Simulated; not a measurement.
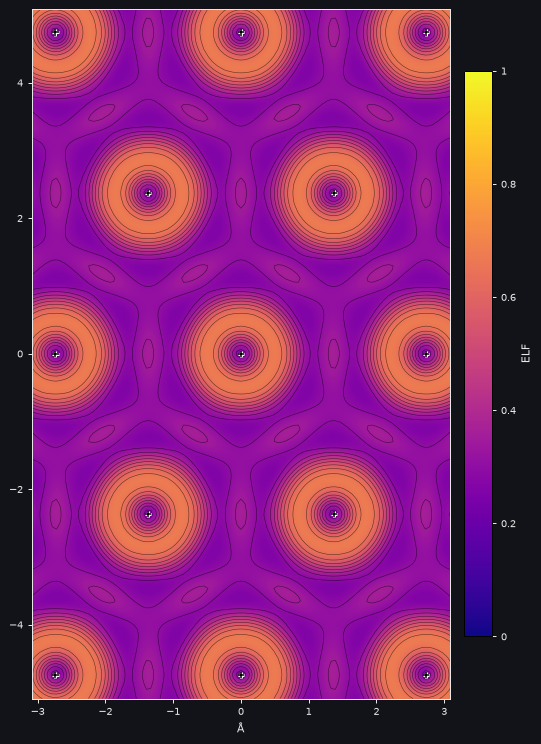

The electron localisation function on a plane through atoms (crosses mark nuclei in the plane).

Computed with DFT PBE, scalar-relativistic, plane waves, PAW.

Candidates:
A. LaSnRh, a = 7.56 Å, b = 7.56 Å, c = 4.24 Å, α = 90.00°, β = 90.00°, γ = 120.00°. Space group P-62m; a cell that goes back to a database of computed crystals (as listed there, or changed since), not necessarily the ambient phase; computed without spin polarisation.
B. Ir, a = 3.87 Å, b = 3.87 Å, c = 3.87 Å, α = 90.00°, β = 90.00°, γ = 90.00°. Space group Fm-3m; computed without spin polarisation.

> Which system is this?

Candidate B: Ir on the (111) plane of the conventional cell, which holds Ir. Ir–Ir (2.74 Å): the ELF is about 0.35 at the midpoint.

Run times: of two timed runs behind this (PBE cell relaxation), the shorter took 10 s of wall time and the longer 3.3 min, on 1 to 4 threads of Arm Neoverse V1 or Intel Xeon at 2.5 GHz (Skylake/Cascade Lake). The hosts were shared, and the program was a development build.
